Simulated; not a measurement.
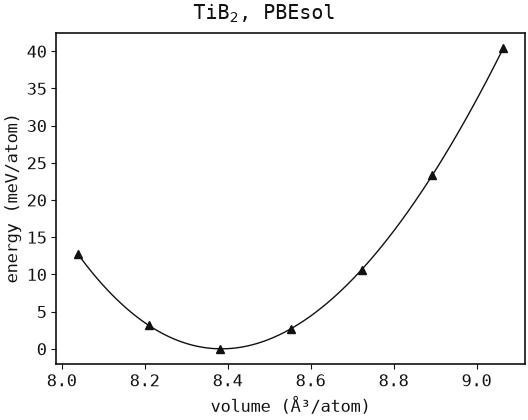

The picture above shows the energy against volume for TiB₂, space group P6/mmm (No. 191).

Starting cell:
```
Ti B
1.0
     3.02920    0.00000    0.00000
    -1.51460    2.62336    0.00000
     0.00000    0.00000    3.22840
Ti B
1 2
Direct
  0.00000 0.00000 0.00000
  0.66667 0.33333 0.50000
  0.33333 0.66667 0.50000
```

Calculation: plane-wave DFT, no spin polarisation; energies at scaled volumes of the given cell, shape and fractions fixed, counted from the fit's minimum, third-order Birch-Murnaghan fit. Level: PBEsol.

- k mesh: 10×10×8
- occupations: Fermi–Dirac
- smearing width: 0.05 eV
- potentials: built-in PAW
- wave cutoff: 420 eV
- density cutoff: 1680 eV

From this curve and the settings, what does the calculation give for the pressure at the same points?

The pressure falls from 12.21 GPa at volume 8.0386 Å³/atom to −17.90 GPa at 9.0648 Å³/atom, and changes sign near 8.39 Å³/atom.

| volume (Å³/atom) | pressure (GPa) |
| --- | --- |
| 8.0386 | 12.21 |
| 8.2096 | 5.87 |
| 8.3807 | 0.14 |
| 8.5517 | −5.06 |
| 8.7227 | −9.77 |
| 8.8938 | −14.04 |
| 9.0648 | −17.90 |

Caveats: shape and atomic fractions are frozen while scaling, which makes layered, chain and framework solids too stiff.

Run time: a run of the PBEsol equation of state behind this (3 atoms in its input) took 10 s of wall time on 2 threads of Intel Xeon at 2.7 GHz. The host was shared, so the time is rough. The program was a development build.
